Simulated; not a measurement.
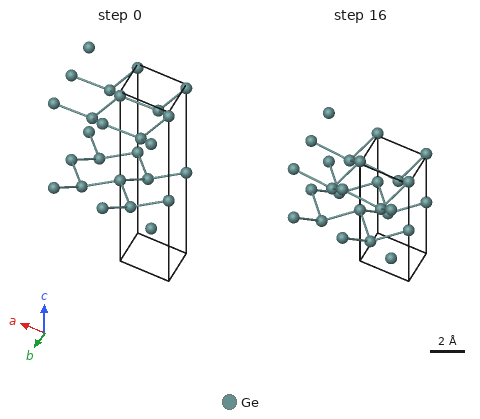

The structure of a crystal of Ge (set up in P6_3mc) before (left) and after (right) a relaxation, at one scale.

The picture is a ball-and-stick view of the cell of the calculation, repeated 2 × 2 × 1 with one cell outlined, seen from a free direction.

Level of theory: DFT PBE+D3(BJ), scalar-relativistic, plane waves, PAW. Set-up: plane-wave cutoff 420 eV; k-point mesh 12 × 12 × 4; occupations gaussian; smearing width 0.1 eV; no spin polarisation; cell and atoms relaxed; force threshold 0.005 eV/Å; at most 80 steps.

### Describe what moved and what it gained.

The run was cut off at its time limit before the relaxation converged, so the last structure is only a point on the way. The largest moves relative to the cell, 0.30 Å, are those of Ge atoms. The volume changes by −42.3 %, with a = b 4.050 → 4.056 Å (+0.1 %), c 10.993 → 6.324 Å (−42.5 %). Among the contacts that change: Ge–Ge 2.438 → 2.545 Å. Bond angles that change, for instance: Ge–Ge–Ge 112.4° → 105.7°. The space group stays P6_3mc (No. 186). The energy falls by 272 meV per atom in 15 accepted moves (16 points after the start). The largest force component goes from 0.01 to 0.043 eV/Å. Pressure: −1.05 GPa at the start and −0.22 GPa at the end. The line search rejected the trial step at point 11 of the run, counted from 0.

The PBE+D3(BJ) cell relaxation behind this (4 atoms in its input) was stopped at its time limit after 7.6 min of wall time on one thread of AMD EPYC 7R43 (Zen 3), with a peak memory of 0.56 GiB. Launch command: `dft run input.yaml --threads 1 --pin off --max-ram 2560MiB --backend cpu --events-out ev --progress --plain --runs-dir out`. The host was shared, and the program was a development build.
